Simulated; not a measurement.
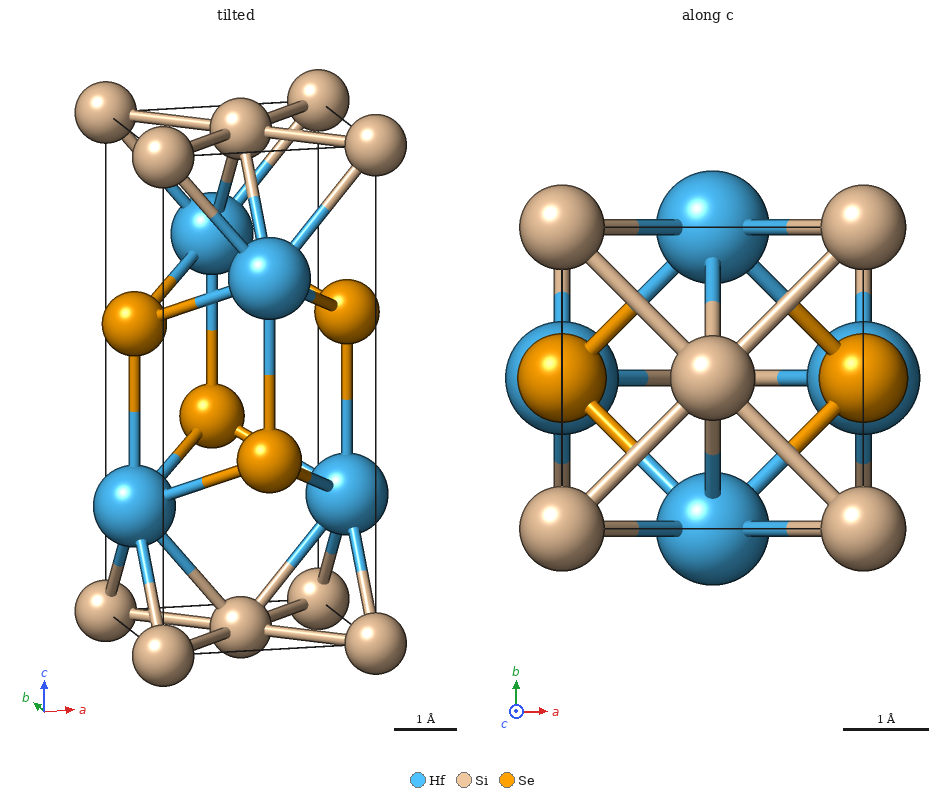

Structure drawing (ball-and-stick), viewed slightly off an axis and along the c axis. The frame is the conventional unit cell; atoms at its boundary are shown with their periodic copies. Cell: a = 3.57 Å, b = 3.57 Å, c = 8.27 Å, α = 90.00°, β = 90.00°, γ = 90.00°.

The structure was taken from a structure as deposited in the Crystallography Open Database. Earlier steps of the study, as a rule a relaxation of our own, may have changed the cell and positions, so they can lie some per cent off the listed ones. The program was used for an electronic-structure calculation on it.

### Summary of the structure:

The solid is HfSiSe. Space group: P4/nmm (No. 129). Lattice: primitive tetragonal. It belongs to the family called PbFCl type. Atoms per cell: 6 (2 Hf, 2 Si, 2 Se). The coordination, counted out to bonding distance, is Hf 9, Si 8 and Se 5. Some metal-metal contacts may not be counted.

Run with DFT PBEsol, scalar-relativistic, plane waves, PAW and these settings: a kinetic-energy cutoff of 420 eV, a 10×10×4 k-point grid, Gaussian smearing of 0.1 eV, no spin polarisation.

### Is the electronic structure metallic or gapped?

No gap: in this calculation bands cross the Fermi level.

### Give the Bader charge of each element.

Hf +1.58 e; Si -0.58 e; Se -1.00 e.

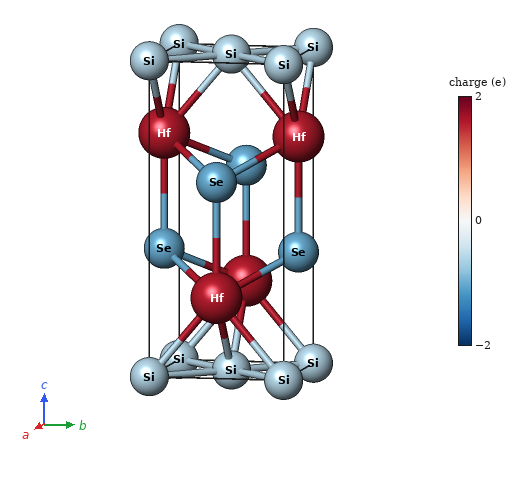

The atoms coloured by those charges. The run's cell of 6 atoms is drawn.

### Does this geometry sit at a stationary point of the energy?

Yes. All forces vanish to within 0.01 eV/Å. The pressure is 0.0 GPa, close to zero.

Timing: a run of the PBEsol single point behind this (6 atoms in its input) took 2.2 min on one thread of Arm Neoverse V1, with a peak memory of 0.78 GiB. Command: `dft run input.yaml --threads 1 --pin off --max-ram 2560MiB --backend cpu --events-out ev --progress --plain --runs-dir out`. The host was shared, so the time is rough. The program was a development build.
